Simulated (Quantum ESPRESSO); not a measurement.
**Run report: TaRu, geometry relaxation (part 2 of 2)**

TaRu (P4/mmm, 2 atoms in the cell); Kohn-Sham DFT of a periodic cell, PBEsol, GBRV 1.5 PBEsol, no spin polarisation (Quantum ESPRESSO 7.5); cutoff 761.92 eV, 8×8×8 k-mesh, fermi-dirac of 0.05 eV. The structure derives from an entry of the Crystallography Open Database.

Geometry of the input (Å; fractional positions):
```
3.1870  0.0000  0.0000
0.0000  3.1870  0.0000
0.0000  0.0000  3.0595
Ta 0.5000  0.5000  0.5000
Ru 0.0000  0.0000  0.0000
```

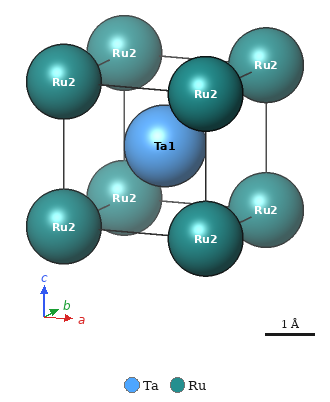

Figure 1. The input geometry (spheres-only view of the cell of the calculation, seen slightly off an axis; atoms are numbered from 1 in the order of the input). An atom can appear more than once, as a periodic image.

**What the program printed, continued**
```
   -51.1168 -46.5512 -21.2098 -21.1211 -21.1133 -13.1781 -12.9073 -12.8986
    15.7580  17.2069  17.6607  19.0310  19.3239  20.0153  21.0736  22.2570
    22.9244  23.5237  25.2736  26.7026  35.1279  36.8395

          k = 0.0000 0.3750 0.2604 (  1482 PWs)   bands (ev):

   -51.1125 -46.5436 -21.2132 -21.1826 -21.1069 -13.1469 -13.0359 -12.8927
    15.8706  16.7951  18.3438  18.6903  19.0855  19.6615  21.7435  22.5499
    23.5630  24.0628  26.0890  27.4472  32.9553  35.7984

          k = 0.0000 0.3750 0.3906 (  1496 PWs)   bands (ev):

   -51.1083 -46.5361 -21.2466 -21.2138 -21.1004 -13.1761 -13.1095 -12.8780
    15.7987  16.3115  17.9072  18.2976  19.9656  20.7026  22.3405  23.1735
    23.4528  25.1991  26.4848  27.3276  32.0080  34.6875

          k = 0.0000 0.3750-0.5208 (  1490 PWs)   bands (ev):

   -51.1066 -46.5330 -21.2715 -21.2156 -21.0977 -13.2292 -13.0981 -12.8718
    15.7762  16.0719  17.8644  17.8991  20.4994  21.6741  22.3662  23.3676
    23.5195  25.8832  26.3537  26.9216  31.9053  34.0955

          k = 0.0000-0.5000 0.0000 (  1482 PWs)   bands (ev):

   -51.1171 -46.5532 -21.2214 -21.1129 -21.0925 -13.2392 -12.9147 -12.8407
    16.5818  17.1512  17.9502  19.4579  19.5493  19.7982  20.6823  21.8691
    22.3589  22.6967  24.4992  26.2402  36.3780  37.1301

          k = 0.0000-0.5000 0.1302 (  1490 PWs)   bands (ev):

   -51.1154 -46.5500 -21.2231 -21.1194 -21.1105 -13.2232 -12.9078 -12.8975
    16.5789  17.1215  18.0601  19.0874  19.1877  19.6943  20.8542  22.0069
    23.0646  23.3407  24.8734  26.3334  35.5207  36.0421

          k = 0.0000-0.5000 0.2604 (  1480 PWs)   bands (ev):

   -51.1114 -46.5422 -21.2274 -21.1840 -21.1045 -13.1849 -13.0318 -12.8910
    16.2195  16.6082  18.4730  18.6057  19.0232  19.9657  21.8797  22.2347
    23.9254  24.7108  25.6180  26.5140  33.3941  35.2339

          k = 0.0000-0.5000 0.3906 (  1492 PWs)   bands (ev):

   -51.1073 -46.5343 -21.2479 -21.2319 -21.0985 -13.1627 -13.1469 -12.8742
    15.7767  16.0747  17.8900  17.9037  20.5866  21.6785  21.9385  23.4595
    23.7205  26.0842  26.2320  26.5376  31.8938  34.2042

          k = 0.0000-0.5000-0.5208 (  1480 PWs)   bands (ev):

   -51.1056 -46.5311 -21.2741 -21.2339 -21.0960 -13.2159 -13.1313 -12.8672
    15.6027  15.8680  17.6630  17.6737  21.6525  22.4333  22.7053  22.7591
    23.9078  26.4458  26.4619  26.6534  31.4259  33.7002

          k = 0.1250 0.1250 0.0000 (  1458 PWs)   bands (ev):

   -51.1239 -46.5582 -21.1496 -21.1396 -21.1053 -12.9672 -12.9423 -12.8381
    13.6758  16.2812  16.3551  19.2938  19.4696  20.1269  22.3306  23.3135
    24.2101  24.5040  26.2559  29.5954  30.7736  33.0379

          k = 0.1250 0.1250 0.1302 (  1467 PWs)   bands (ev):

   -51.1219 -46.5556 -21.1454 -21.1397 -21.1264 -12.9634 -12.9418 -12.9026
    14.0209  16.5122  16.5926  19.0875  19.3517  20.1800  22.6016  23.0768
    23.1578  25.0778  25.3432  31.1315  31.2052  31.8673

          k = 0.1250 0.1250 0.2604 (  1480 PWs)   bands (ev):

   -51.1171 -46.5492 -21.1843 -21.1353 -21.1323 -13.0673 -12.9423 -12.9404
    14.9280  16.9575  17.3079  18.8611  19.0856  19.8988  22.4212  22.7261
    23.2652  23.4765  25.4295  29.7251  32.5150  33.7350

          k = 0.1250 0.1250 0.3906 (  1485 PWs)   bands (ev):

   -51.1123 -46.5429 -21.2382 -21.1284 -21.1252 -13.2204 -12.9391 -12.9287
    16.0316  17.5891  17.6317  18.7925  19.0049  19.5852  21.6021  22.3979
    22.9340  23.8424  25.2416  27.9915  33.9551  35.9147

          k = 0.1250 0.1250-0.5208 (  1492 PWs)   bands (ev):

   -51.1103 -46.5403 -21.2604 -21.1268 -21.1210 -13.2831 -12.9386 -12.9227
    16.7482  17.2977  18.0487  18.5446  19.3550  19.5292  21.1963  22.0202
    22.7862  24.4160  25.0446  27.4214  34.6060  35.7123

          k = 0.1250 0.2500 0.0000 (  1478 PWs)   bands (ev):

   -51.1207 -46.5553 -21.1791 -21.1382 -21.0994 -13.0709 -12.9498 -12.8374
    14.5548  16.6984  17.0105  19.2431  19.3042  20.3416  21.7335  22.7913
    23.4480  23.5253  25.9355  27.9974  32.7059  35.0660

          k = 0.1250 0.2500 0.1302 (  1475 PWs)   bands (ev):

   -51.1188 -46.5525 -21.1774 -21.1358 -21.1233 -13.0632 -12.9465 -12.8998
    14.8570  16.9749  17.1542  18.9049  19.1515  19.9888  22.0922  22.7769
    23.3535  23.8061  25.2745  29.2124  32.6759  34.0562

          k = 0.1250 0.2500 0.2604 (  1485 PWs)   bands (ev):

   -51.1143 -46.5455 -21.1857 -21.1693 -21.1290 -13.0650 -13.0287 -12.9375
    15.5639  17.1772  17.9313  18.4543  18.9683  19.1944  22.7416  22.8422
    23.1860  23.6652  25.3550  30.3620  31.7000  34.2280

          k = 0.1250 0.2500 0.3906 (  1483 PWs)   bands (ev):

   -51.1098 -46.5386 -21.2405 -21.1690 -21.1217 -13.1984 -13.0240 -12.9266
    16.1818  17.0880  18.2577  18.3396  18.9995  19.4132  22.2948  22.5760
    23.4012  24.6360  25.5610  28.8915  32.4156  35.3428

          k = 0.1250 0.2500-0.5208 (  1500 PWs)   bands (ev):

   -51.1079 -46.5357 -21.2640 -21.1681 -21.1184 -13.2571 -13.0182 -12.9215
    16.4586  16.8555  18.2527  18.2553  19.1678  19.9647  22.2513  22.3796
    23.0127  25.7387  25.7698  27.6388  33.1343  34.8342

          k = 0.1250 0.3750 0.0000 (  1482 PWs)   bands (ev):

   -51.1175 -46.5525 -21.2111 -21.1339 -21.0934 -13.1803 -12.9494 -12.8367
    15.7115  17.1350  17.6916  19.2174  19.3374  20.1881  20.8987  21.9481
    23.2140  23.3957  25.2732  26.6266  34.6341  36.9071

          k = 0.1250 0.3750 0.1302 (  1484 PWs)   bands (ev):

   -51.1157 -46.5494 -21.2110 -21.1313 -21.1189 -13.1687 -12.9452 -12.8955
    15.9195  17.4920  17.5539  18.7880  19.1858  19.6451  21.4575  22.6190
    22.7485  23.9043  25.1370  27.4495  34.1254  36.1649

          k = 0.1250 0.3750 0.2604 (  1489 PWs)   bands (ev):

   -51.1115 -46.5418 -21.2115 -21.1806 -21.1238 -13.1418 -13.0367 -12.9320
    16.1748  17.0854  18.2638  18.4298  18.9172  19.3679  22.2076  22.6388
    23.2821  24.7767  25.3510  28.5705  32.7069  35.4310

          k = 0.1250 0.3750 0.3906 (  1493 PWs)   bands (ev):

   -51.1073 -46.5343 -21.2429 -21.2107 -21.1166 -13.1766 -13.1118 -12.9199
    16.1302  16.5877  17.8894  18.1845  19.8682  20.2577  22.3411  23.1564
    23.4693  25.7245  25.9444  28.6489  31.8023  34.5341

          k = 0.1250 0.3750-0.5208 (  1494 PWs)   bands (ev):

   -51.1056 -46.5312 -21.2678 -21.2113 -21.1135 -13.2313 -13.1019 -12.9146
    16.0815  16.3652  17.8468  17.8762  20.3392  21.2212  22.3835  22.8652
    23.5838  26.2055  26.9124  27.7282  31.7588  33.7941

          k = 0.1250-0.5000 0.0000 (  1486 PWs)   bands (ev):

   -51.1162 -46.5513 -21.2243 -21.1321 -21.0909 -13.2252 -12.9492 -12.8363
    16.5162  17.0494  18.1067  19.0913  19.4749  19.9298  20.5754  21.7325
    23.1082  23.3111  24.8787  26.3168  35.2741  35.9585

          k = 0.1250-0.5000 0.1302 (  1486 PWs)   bands (ev):

   -51.1145 -46.5481 -21.2249 -21.1299 -21.1166 -13.2120 -12.9449 -12.8932
    16.6385  17.2250  17.9623  18.5907  19.4603  19.5782  21.1734  22.2609
    22.3560  24.5427  25.0782  26.5646  34.7123  35.6601

          k = 0.1250-0.5000 0.2604 (  1488 PWs)   bands (ev):

   -51.1104 -46.5403 -21.2265 -21.1811 -21.1215 -13.1803 -13.0333 -12.9293
    16.4703  16.8805  18.3041  18.3076  19.0727  19.8824  21.9999  22.4685
    23.0523  25.4307  25.9439  27.1352  33.2767  34.8521

          k = 0.1250-0.5000 0.3906 (  1488 PWs)   bands (ev):

   -51.1063 -46.5325 -21.2436 -21.2283 -21.1144 -13.1664 -13.1490 -12.9170
    16.0911  16.3769  17.8764  17.8790  20.4009  21.1965  21.9486  23.1321
    23.6962  25.8577  27.0583  27.5292  31.8411  33.8677

          k = 0.1250-0.5000-0.5208 (  1484 PWs)   bands (ev):

   -51.1046 -46.5293 -21.2693 -21.2291 -21.1115 -13.2207 -13.1361 -12.9117
    15.9339  16.1824  17.6683  17.6833  21.6711  21.9848  21.9958  22.4284
    24.1092  26.4632  27.3904  27.5114  31.1802  33.3804

          k = 0.2500 0.2500 0.0000 (  1488 PWs)   bands (ev):

   -51.1178 -46.5518 -21.1878 -21.1678 -21.0943 -13.0774 -13.0283 -12.8326
    15.1526  16.8140  17.7652  18.8789  19.2167  20.0608  21.8799  22.1569
    23.2605  23.5715  26.3299  28.6083  31.6020  36.0291

          k = 0.2500 0.2500 0.1302 (  1487 PWs)   bands (ev):

   -51.1161 -46.5488 -21.1829 -21.1675 -21.1191 -13.0663 -13.0289 -12.8951
    15.4997  17.1742  17.8247  18.7446  18.8286  19.2973  22.3892  22.8230
    23.2426  23.9149  25.1665  30.1000  31.4428  34.8066

          k = 0.2500 0.2500 0.2604 (  1479 PWs)   bands (ev):

   -51.1117 -46.5415 -21.1788 -21.1710 -21.1663 -13.0471 -13.0356 -13.0306
    16.3180  17.9622  18.0586  18.2767  18.3017  18.4620  23.0023  23.0481
    23.8914  24.1497  24.6032  31.3090  32.3366  32.6885

          k = 0.2500 0.2500 0.3906 (  1482 PWs)   bands (ev):

   -51.1074 -46.5342 -21.2372 -21.1658 -21.1591 -13.1879 -13.0323 -13.0124
    16.7642  17.4603  18.0799  18.2319  18.5605  19.2094  22.5629  23.0353
    23.3662  25.1975  25.9364  30.3621  31.7488  34.2346

          k = 0.2500 0.2500-0.5208 (  1494 PWs)   bands (ev):

   -51.1056 -46.5312 -21.2614 -21.1656 -21.1541 -13.2466 -13.0331 -13.0015
    16.7609  17.1731  18.1219  18.1471  19.0203  19.8050  22.3432  22.5944
    23.2273  25.9612  27.3714  28.4282  32.5927  33.4945

          k = 0.2500 0.3750 0.0000 (  1484 PWs)   bands (ev):

   -51.1150 -46.5482 -21.2172 -21.1766 -21.0893 -13.1539 -13.0350 -12.8277
    15.7854  16.7556  18.6055  18.7181  19.4200  19.5567  21.5830  22.0419
    23.4109  24.2303  26.0802  27.2366  32.5621  35.6269

          k = 0.2500 0.3750 0.1302 (  1483 PWs)   bands (ev):

   -51.1133 -46.5450 -21.2144 -21.1735 -21.1143 -13.1467 -13.0334 -12.8891
    16.1275  17.0941  18.3852  18.5467  19.0028  19.2909  22.2014  22.2887
    23.1519  24.8288  25.2981  28.4894  32.3842  35.4574

          k = 0.2500 0.3750 0.2604 (  1486 PWs)   bands (ev):

   -51.1091 -46.5375 -21.2083 -21.1760 -21.1635 -13.1306 -13.0424 -13.0208
    16.8287  17.5900  18.1337  18.2140  18.5632  19.0345  22.6162  22.7395
    23.3957  24.8587  26.0071  29.9606  32.0324  34.4955

          k = 0.2500 0.3750 0.3906 (  1482 PWs)   bands (ev):

   -51.1050 -46.5299 -21.2344 -21.2029 -21.1555 -13.1788 -13.1164 -13.0197
    16.9047  17.2706  17.8922  18.1834  19.3159  19.5446  22.3393  22.7394
    24.1782  25.3923  27.2203  30.4377  31.4225  33.4086

          k = 0.2500 0.3750-0.5208 (  1482 PWs)   bands (ev):

   -51.1033 -46.5268 -21.2588 -21.2009 -21.1516 -13.2364 -13.1113 -13.0163
    16.7902  17.0922  17.9048  17.9750  19.7449  20.3163  22.2487  22.3764
    24.2719  26.1879  28.6249  29.0401  31.5458  32.0857

          k = 0.2500-0.5000 0.0000 (  1480 PWs)   bands (ev):

   -51.1138 -46.5467 -21.2316 -21.1780 -21.0872 -13.1916 -13.0312 -12.8257
    16.1490  16.5660  18.8389  18.9636  18.9773  19.8830  21.6749  21.7978
    23.5596  24.7925  25.6504  26.4419  33.1101  35.0345

          k = 0.2500-0.5000 0.1302 (  1482 PWs)   bands (ev):

   -51.1121 -46.5435 -21.2295 -21.1740 -21.1121 -13.1851 -13.0301 -12.8863
    16.4441  16.8763  18.4251  18.5082  19.1271  19.8414  21.8870  22.1584
    22.8495  25.4326  25.9161  27.1088  33.0397  34.6435

          k = 0.2500-0.5000 0.2604 (  1492 PWs)   bands (ev):

   -51.1080 -46.5358 -21.2244 -21.1760 -21.1604 -13.1695 -13.0447 -13.0125
    16.8661  17.3439  18.1603  18.2039  18.9139  19.6750  22.0371  22.5596
    23.2147  25.3962  27.4923  28.0863  32.7676  33.5140

          k = 0.2500-0.5000 0.3906 (  1484 PWs)   bands (ev):

   -51.1040 -46.5281 -21.2333 -21.2194 -21.1527 -13.1753 -13.1542 -13.0190
    16.8397  17.1544  17.9413  17.9430  19.7968  20.2296  21.8930  22.5812
    24.3826  25.7933  28.7212  28.7287  31.9043  32.1285

          k = 0.2500-0.5000-0.5208 (  1476 PWs)   bands (ev):

   -51.1023 -46.5249 -21.2578 -21.2174 -21.1486 -13.2322 -13.1479 -13.0178
    16.7814  17.0532  17.7288  17.7599  20.6706  20.7509  21.7130  22.3534
    24.7200  26.5028  29.1211  29.1852  30.6159  31.5001

          k = 0.3750 0.3750 0.0000 (  1480 PWs)   bands (ev):

   -51.1124 -46.5439 -21.2262 -21.2162 -21.0852 -13.1354 -13.1111 -12.8188
    15.7480  16.3115  18.3413  18.7199  19.8021  20.4603  21.9854  22.6654
    23.1292  25.3216  26.4755  26.9372  31.6661  34.5347

          k = 0.3750 0.3750 0.1302 (  1488 PWs)   bands (ev):

   -51.1108 -46.5407 -21.2205 -21.2129 -21.1095 -13.1319 -13.1133 -12.8825
    16.1251  16.6367  18.2515  18.4839  19.7005  20.0291  22.1024  22.9094
    22.9755  25.5447  25.9960  28.4678  31.4825  34.2338

          k = 0.3750 0.3750 0.2604 (  1489 PWs)   bands (ev):

   -51.1067 -46.5331 -21.2067 -21.2049 -21.1676 -13.1240 -13.1186 -13.0329
    16.9961  17.4061  18.0842  18.3091  19.0998  19.3608  22.3546  22.4307
    23.9556  25.1959  27.2416  30.3574  31.1283  33.2304

          k = 0.3750 0.3750 0.3906 (  1486 PWs)   bands (ev):

   -51.1026 -46.5255 -21.2263 -21.1960 -21.1929 -13.1823 -13.1241 -13.1134
    17.2826  17.9820  18.0221  18.6741  18.8577  19.0766  22.1211  22.3642
    25.1987  25.3863  28.3256  30.8863  32.0574  32.1025

          k = 0.3750 0.3750-0.5208 (  1480 PWs)   bands (ev):

   -51.1009 -46.5223 -21.2499 -21.1928 -21.1872 -13.2416 -13.1263 -13.1106
    17.3738  17.6355  18.0808  18.5538  19.0960  19.7094  22.0377  22.1444
    25.2285  26.2947  29.7639  30.0740  30.5663  31.8588

          k = 0.3750-0.5000 0.0000 (  1492 PWs)   bands (ev):

   -51.1114 -46.5421 -21.2390 -21.2234 -21.0835 -13.1583 -13.1117 -12.8151
    15.7471  16.0893  18.3229  18.3486  20.3589  21.4214  21.7163  22.8341
    23.2734  26.0403  26.3028  26.3155  31.5225  34.1769

          k = 0.3750-0.5000 0.1302 (  1484 PWs)   bands (ev):

   -51.1097 -46.5389 -21.2342 -21.2180 -21.1074 -13.1584 -13.1134 -12.8796
    16.1065  16.4291  18.2226  18.2379  20.1785  20.9667  21.7985  22.7199
    23.1413  25.7612  26.9880  27.4837  31.4140  33.6421

          k = 0.3750-0.5000 0.2604 (  1488 PWs)   bands (ev):

   -51.1057 -46.5313 -21.2224 -21.2050 -21.1648 -13.1588 -13.1182 -13.0318
    16.9270  17.2775  18.1064  18.1421  19.5554  20.0518  21.8650  22.2902
    24.0599  25.6989  28.6706  28.7300  31.3775  32.1387

          k = 0.3750-0.5000 0.3906 (  1486 PWs)   bands (ev):

   -51.1017 -46.5237 -21.2229 -21.2106 -21.1909 -13.1838 -13.1594 -13.1195
    17.4855  17.7279  18.1767  18.6152  19.0506  19.4836  21.7925  22.2108
    25.3439  25.9068  29.3018  30.1944  30.5809  32.1510

          k = 0.3750-0.5000-0.5208 (  1476 PWs)   bands (ev):

   -51.1000 -46.5205 -21.2462 -21.2057 -21.1856 -13.2438 -13.1597 -13.1220
    17.7085  17.9209  18.0001  18.2056  19.5205  19.6720  21.7385  22.0791
    25.6708  26.5449  29.8838  30.1397  30.7702  30.8791

          k =-0.5000-0.5000 0.0000 (  1460 PWs)   bands (ev):

   -51.1104 -46.5401 -21.2421 -21.2421 -21.0819 -13.1446 -13.1446 -12.8107
    15.5906  15.9055  18.1321  18.1321  21.5538  21.7983  22.4105  22.4105
    23.2493  26.0088  26.5505  26.5505  30.9396  34.0523

          k =-0.5000-0.5000 0.1302 (  1484 PWs)   bands (ev):

   -51.1088 -46.5370 -21.2361 -21.2361 -21.1055 -13.1474 -13.1474 -12.8768
    15.9678  16.2573  18.0695  18.0695  21.5699  21.6945  21.6945  21.8594
    23.5193  26.0442  27.4152  27.4152  30.6749  33.2832

          k =-0.5000-0.5000 0.2604 (  1492 PWs)   bands (ev):

   -51.1047 -46.5294 -21.2216 -21.2216 -21.1621 -13.1545 -13.1545 -13.0335
    16.9121  17.2218  17.9691  17.9691  20.4411  20.4411  21.6090  21.9792
    24.3609  26.1311  29.1157  29.1157  30.0745  31.5972

          k =-0.5000-0.5000 0.3906 (  1500 PWs)   bands (ev):

   -51.1007 -46.5219 -21.2182 -21.2069 -21.2069 -13.1864 -13.1616 -13.1616
    17.9003  17.9946  17.9946  18.4643  19.3774  19.3774  21.6485  21.9834
    25.7231  26.2202  29.6659  29.9568  30.8527  30.8527

          k =-0.5000-0.5000-0.5208 (  1504 PWs)   bands (ev):

   -51.0990 -46.5187 -21.2414 -21.2009 -21.2009 -13.2486 -13.1646 -13.1646
    18.1193  18.1193  18.3196  18.8745  18.8745  19.1536  21.6650  21.8739
    26.2578  26.6160  29.2535  30.1059  31.5621  31.7801

     the Fermi energy is    22.0009 ev

!    total energy              =    -336.04122279 Ry
     estimated scf accuracy    <          9.3E-12 Ry
     smearing contrib. (-TS)   =      -0.00144665 Ry
     internal energy E=F+TS    =    -336.03977614 Ry

     The total energy is F=E-TS. E is the sum of the following terms:
     one-electron contribution =     -54.47039587 Ry
     hartree contribution      =      45.37173579 Ry
     xc contribution           =     -67.83586932 Ry
     ewald contribution        =    -259.10524673 Ry

     convergence has been achieved in  11 iterations

     negative rho (up, down):  1.719E-01 0.000E+00

     Forces acting on atoms (cartesian axes, Ry/au):

     atom    1 type  1   force =     0.00000000    0.00000000    0.00000000
     atom    2 type  2   force =     0.00000000    0.00000000    0.00000000

     Total force =     0.000000     Total SCF correction =     0.000000

     Computing stress (Cartesian axis) and pressure

     negative rho (up, down):  1.719E-01 0.000E+00
          total   stress  (Ry/bohr**3)                   (kbar)     P=       -9.95
   0.00001649   0.00000000   0.00000000            2.43        0.00        0.00
   0.00000000   0.00001649   0.00000000            0.00        2.43        0.00
   0.00000000   0.00000000  -0.00023589            0.00        0.00      -34.70

     BFGS Geometry Optimization
     Energy error            =      0.0E+00 Ry
     Gradient error          =      0.0E+00 Ry/Bohr

     bfgs converged in   1 scf cycles and   0 bfgs steps
     (criteria: energy <  1.0E-05 Ry, force <  4.0E-04 Ry/Bohr)

     End of BFGS Geometry Optimization

     Final energy             =    -336.0412227856 Ry
Begin final coordinates

ATOMIC_POSITIONS (alat)
Ta               0.5000000000        0.5000000000        0.4800000000
Ru               0.0000000000        0.0000000000        0.0000000000
End final coordinates

=------------------------------------------------------------------------------=
   JOB DONE.
=------------------------------------------------------------------------------=
```

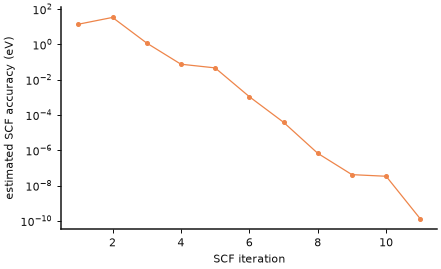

Figure 2. Convergence of the self-consistent field: estimated SCF accuracy against the iteration. The field takes 11 iterations in all.

**Summary**

```csv
quantity,value
outcome,converged
space group (tolerance 0.01 Å),P4/mmm (123)
electrons treated,29
free energy,−4572.0738 eV
Fermi energy,22.001 eV
gap on the k-point mesh,none (metallic)
pressure,−0.99 GPa
final volume,31.08 Å³
largest force (length of the vector),under 0.001 eV/Å
hardware,"2 threads of Arm Neoverse V2, 24 GiB of memory available, shared host"
wall time,21 s (CPU time 42 s)
peak memory,0.36 GiB
```

**Notes**

Notes on the run: negative rho. Spin–orbit coupling is left out, which matters for Ta.
